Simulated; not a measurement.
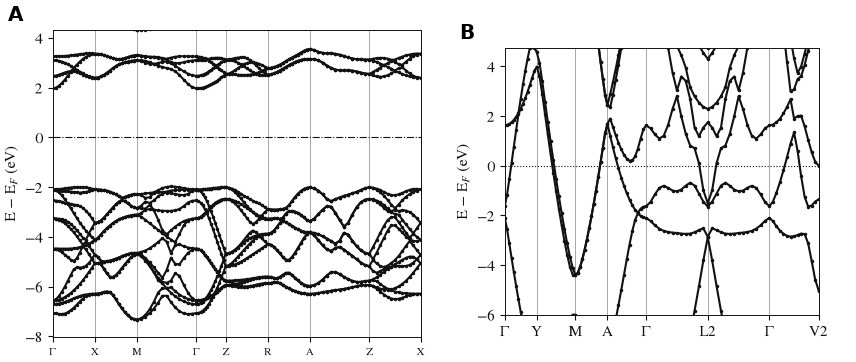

Two computed band structures (energies from the Fermi level, put mid-gap where there is a gap).

Question: Match each plot to its system.
1. Ga, space group C2/c (No. 15), 2 atoms in the cell; PBE, the program
2. ZrO2, space group P4_2/nmc (No. 137), 6 atoms in the cell; PBEsol, the program

Answer: A is 2 (ZrO2: gap 3.9 eV, path Γ–X–M–Γ–Z–R–A–Z–X); B is 1 (Ga: metal, path Γ–Y–M–A–Γ–L2–Γ–V2).

Time and hardware: of two timed runs behind this, the shorter took 22 s of wall time and the longer 72 s, on 1 to 2 threads of Intel Xeon 6975P-C (Granite Rapids) or Intel Xeon Platinum 8488C (Sapphire Rapids). Shared hosts; development build.
